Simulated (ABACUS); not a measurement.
## Electronic-structure run, with input and output: PbF2 (part 2 of 2)

PbF2 (3 atoms in the cell); Kohn-Sham DFT of a periodic cell, r2SCAN, SG15 ONCV 1.2 PBE, no spin polarisation (ABACUS 3.10.1); cutoff 1319.75 eV, 5×5×5 k-mesh, fermi-dirac of 0.05 eV. The structure derives from an entry of the Crystallography Open Database.

Geometry of the input (Å; fractional positions):
```
-2.9637  0.0000  2.9637
0.0000  2.9637  2.9637
-2.9637  2.9637  0.0000
Pb 0.0000  0.0000  0.0000
F  0.2500  0.2500  0.2500
F  0.7500  0.7500  0.7500
```

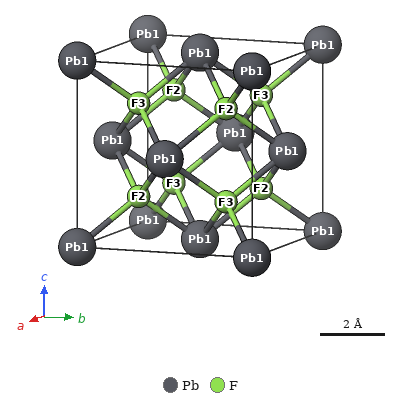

The input geometry (ball-and-stick view of the cell 4 times as large as that of the calculation, set on its symmetry axes, seen slightly off an axis; atoms are numbered from 1 in the order of the input). An atom can appear more than once, as a periodic image.

### Log, continued
```
----------------------------------------------------------
 E_KohnSham     -208.0156871108      -2830.1986180925
 E_Harris       -210.2609348040      -2860.7467801414
 E_Fermi        0.5738018555         7.8069747580
----------------------------------------------------------

 PW ALGORITHM --------------- ION=   1  ELEC=   3--------------------------------

 Density error is 0.0056447143729
                          Error Threshold = 0.000552994548085
----------------------------------------------------------
     Energy           Rydberg                 eV
----------------------------------------------------------
 E_KohnSham     -208.0615062490      -2830.8220194491
 E_Harris       -207.3578906544      -2821.2488381603
 E_Fermi        0.6128179112         8.3378154292
----------------------------------------------------------

 PW ALGORITHM --------------- ION=   1  ELEC=   4--------------------------------

 Density error is 0.000608162213657
                          Error Threshold = 2.01596941889e-05
----------------------------------------------------------
     Energy           Rydberg                 eV
----------------------------------------------------------
 E_KohnSham     -208.0631040310      -2830.8437583878
 E_Harris       -208.2344120840      -2833.1745240229
 E_Fermi        0.6200313050         8.4359586868
----------------------------------------------------------

 PW ALGORITHM --------------- ION=   1  ELEC=   5--------------------------------

 Density error is 1.98742793233e-05
                          Error Threshold = 2.17200790592e-06
----------------------------------------------------------
     Energy           Rydberg                 eV
----------------------------------------------------------
 E_KohnSham     -208.0631929200      -2830.8449677848
 E_Harris       -208.0950880250      -2831.2789229516
 E_Fermi        0.6181105805         8.4098258890
----------------------------------------------------------

 PW ALGORITHM --------------- ION=   1  ELEC=   6--------------------------------

 Density error is 2.54684252146e-06
                          Error Threshold = 7.09795690117e-08
----------------------------------------------------------
     Energy           Rydberg                 eV
----------------------------------------------------------
 E_KohnSham     -208.0631999669      -2830.8450636635
 E_Harris       -208.0488286362      -2830.6495316785
 E_Fermi        0.6178509932         8.4062940230
----------------------------------------------------------

 PW ALGORITHM --------------- ION=   1  ELEC=   7--------------------------------

 Density error is 2.11419063584e-07
                          Error Threshold = 9.09586614807e-09
----------------------------------------------------------
     Energy           Rydberg                 eV
----------------------------------------------------------
 E_KohnSham     -208.0632002921      -2830.8450680879
 E_Harris       -208.0585704043      -2830.7820752326
 E_Fermi        0.6180222932         8.4086246790
----------------------------------------------------------

 PW ALGORITHM --------------- ION=   1  ELEC=   8--------------------------------

 Density error is 3.64868292906e-08
                          Error Threshold = 7.5506808423e-10
----------------------------------------------------------
     Energy           Rydberg                 eV
----------------------------------------------------------
 E_KohnSham     -208.0632003968      -2830.8450695118
 E_Harris       -208.0650734580      -2830.8705538173
 E_Fermi        0.6180817204         8.4094332275
----------------------------------------------------------

 PW ALGORITHM --------------- ION=   1  ELEC=   9--------------------------------

 Density error is 1.76435952259e-10
                          Error Threshold = 1.30310104609e-10
----------------------------------------------------------
     Energy           Rydberg                 eV
----------------------------------------------------------
 E_KohnSham     -208.0632004032      -2830.8450695990
 E_KS(sigma->0) -208.0632004032      -2830.8450695990
 E_Harris       -208.0633138400      -2830.8466129865
 E_band         -8.7753079152        -119.3941893507
 E_one_elec     -71.2244587191       -969.0584755458
 E_Hartree      53.1429492896        723.0469188641
 E_xc           -32.0404032445       -435.9320503435
 E_Ewald        -157.9412877291      -2148.9014625738
 E_entropy(-TS) -0.0000000000        -0.0000000000
 E_descf        0.0000000000         0.0000000000
 E_exx          0.0000000000         0.0000000000
 E_Fermi        0.6180673242         8.4092373566
----------------------------------------------------------

 charge density convergence is achieved
 final etot is -2830.8450696 eV
 EFERMI = 8.4092373566 eV

 STATE ENERGY(eV) AND OCCUPATIONS    NSPIN == 1
 1/3 kpoint (Cartesian) = 0.0000 0.0000 0.0000 (5769 pws)
       1       -17.1559      0.0160000
       2       -16.5824      0.0160000
       3       -8.82017      0.0160000
       4       -8.82017      0.0160000
       5       -8.82017      0.0160000
       6       -8.76370      0.0160000
       7       -8.76370      0.0160000
       8       0.299942      0.0160000
       9        2.75933      0.0160000
      10        2.75933      0.0160000
      11        2.75933      0.0160000
      12        3.21688      0.0160000
      13        3.21688      0.0160000
      14        3.21688      0.0160000
      15        12.3996    3.49867e-37
      16        12.3996    3.49867e-37
      17        12.3996    3.49867e-37
      18        15.9011    1.35152e-67
      19        21.5945        0.00000
      20        21.5945        0.00000
      21        23.5835        0.00000
      22        23.5835        0.00000
      23        23.5835        0.00000
      24        24.1034        0.00000

 2/3 kpoint (Cartesian) = -0.20000 0.20000 0.20000 (5696 pws)
       1       -17.0887       0.128000
       2       -16.6402       0.128000
       3       -8.80650       0.128000
       4       -8.80650       0.128000
       5       -8.76090       0.128000
       6       -8.76090       0.128000
       7       -8.74602       0.128000
       8      -0.225425       0.128000
       9        2.51637       0.128000
      10        2.67872       0.128000
      11        2.67872       0.128000
      12        3.16858       0.128000
      13        3.16858       0.128000
      14        4.01465       0.128000
      15        11.3407    4.41035e-27
      16        12.7023    6.57229e-39
      17        12.7023    6.57229e-39
      18        17.7726    5.99651e-83
      19        20.6307        0.00000
      20        20.6307        0.00000
      21        22.1506        0.00000
      22        24.0727        0.00000
      23        24.1511        0.00000
      24        24.1511        0.00000

 3/3 kpoint (Cartesian) = -0.40000 0.40000 0.40000 (5642 pws)
       1       -16.9396       0.128000
       2       -16.7709       0.128000
       3       -8.80462       0.128000
       4       -8.80462       0.128000
       5       -8.73566       0.128000
       6       -8.73566       0.128000
       7       -8.62993       0.128000
       8      -0.834886       0.128000
       9        2.24593       0.128000
      10        2.55192       0.128000
      11        2.55192       0.128000
      12        3.09113       0.128000
      13        3.09113       0.128000
      14        4.92022       0.128000
      15        10.6797    2.43367e-21
      16        13.2073    2.70231e-43
      17        13.2073    2.70231e-43
      18        18.7441        0.00000
      19        19.9932        0.00000
      20        19.9932        0.00000
      21        20.5289        0.00000
      22        24.3572        0.00000
      23        24.3572        0.00000
      24        26.6874        0.00000

------------------------------------------------------------------------------------------
 TOTAL-FORCE (eV/Angstrom)
------------------------------------------------------------------------------------------
                       Pb1         0.0000000000         0.0000000000         0.0000000000
                        F1         0.0000000000         0.0000000000         0.0000000000
                        F2         0.0000000000         0.0000000000         0.0000000000
------------------------------------------------------------------------------------------

----------------------------------------------------------------
 TOTAL-STRESS (KBAR)
----------------------------------------------------------------
       -16.1734024459         0.0000000000         0.0000000000
         0.0000000000       -16.1734024459         0.0000000000
         0.0000000000         0.0000000000       -16.1734024459
----------------------------------------------------------------
 TOTAL-PRESSURE: -16.173402 KBAR

 --------------------------------------------
 !FINAL_ETOT_IS -2830.8450695990341046 eV
 --------------------------------------------
```

### Standard output
```
ABACUS
v3.10.1

               Atomic-orbital Based Ab-initio Computation at UStc

 dft_functional readin is: MGGA_X_R2SCAN+MGGA_C_R2SCAN
 dft_functional in pseudopot file is: PBE
 Please make sure this is what you need
 dft_functional readin is: MGGA_X_R2SCAN+MGGA_C_R2SCAN
 dft_functional in pseudopot file is: PBE
 Please make sure this is what you need

%%%%%%%%%%%%%%%%%%%%%%%%%%%%%%%%%%%%%%%%%%%%%%%%%%%%%%%%%%%%%%%%%%%%%%%%%%%%%%%%%%%%%%%%%%%%%%%%%%%%%%%%%
 Warning: the number of valence electrons in pseudopotential > 4 for Pb: [Xe] 4f14 5d10 6s2 6p2
 Pseudopotentials with additional electrons can yield (more) accurate outcomes, but may be less efficient.
 If you're confident that your chosen pseudopotential is appropriate, you can safely ignore this warning.
%%%%%%%%%%%%%%%%%%%%%%%%%%%%%%%%%%%%%%%%%%%%%%%%%%%%%%%%%%%%%%%%%%%%%%%%%%%%%%%%%%%%%%%%%%%%%%%%%%%%%%%%%

 UNIFORM GRID DIM        : 50 * 50 * 50
 UNIFORM GRID DIM(BIG)   : 50 * 50 * 50
func,idMGGA_X_R2SCAN 497
func,idMGGA_C_R2SCAN 498
 ---------------------------------------------------------
 Self-consistent calculations for electrons
 ---------------------------------------------------------
 SPIN    KPOINTS         PROCESSORS  THREADS
 1       10              4           4
 ---------------------------------------------------------
 Use plane wave basis
 ---------------------------------------------------------
 ELEMENT NATOM       XC
 Pb      1
 F       2
 ---------------------------------------------------------
 Initial plane wave basis and FFT box
 ---------------------------------------------------------
 -------------------------------------------
 SELF-CONSISTENT :
 -------------------------------------------
 START CHARGE      : atomic
 ITER       ETOT/eV          EDIFF/eV         DRHO         DKIN
 DA1     -2.82800611e+03   0.00000000e+00   4.4657e-01   5.2042e-01
 DA2     -2.83019862e+03  -2.19251192e+00   1.5484e-01   3.4678e-01
 DA3     -2.83082202e+03  -6.23401357e-01   5.6447e-03   1.2439e-02
 DA4     -2.83084376e+03  -2.17389387e-02   6.0816e-04   1.5506e-02
 DA5     -2.83084497e+03  -1.20939698e-03   1.9874e-05   2.0016e-03
 DA6     -2.83084506e+03  -9.58786608e-05   2.5468e-06   1.6153e-03
 DA7     -2.83084507e+03  -4.42446634e-06   2.1142e-07   6.0686e-04
 DA8     -2.83084507e+03  -1.42387824e-06   3.6487e-08   7.8202e-05
 DA9     -2.83084507e+03  -8.72129785e-08   1.7644e-10   2.2110e-05
----------------------------------------------------------------
 TOTAL-STRESS (KBAR)
----------------------------------------------------------------
       -16.1734024459         0.0000000000         0.0000000000
         0.0000000000       -16.1734024459         0.0000000000
         0.0000000000         0.0000000000       -16.1734024459
----------------------------------------------------------------
 TOTAL-PRESSURE: -16.173402 KBAR
```

### Key numbers

- outcome: converged
- space group (tolerance 0.01 Å): Fm-3m (225)
- electrons treated: 28
- free energy: −2830.8451 eV
- Fermi energy: 8.409 eV
- gap on the k-point mesh: 5.11 eV
- pressure: −1.62 GPa
- largest force (length of the vector): under 0.001 eV/Å
- hardware: 4 threads of Intel Xeon (Granite Rapids), 32 GiB of memory available, shared host

### Remarks

Spin–orbit coupling is left out, which matters for Pb.
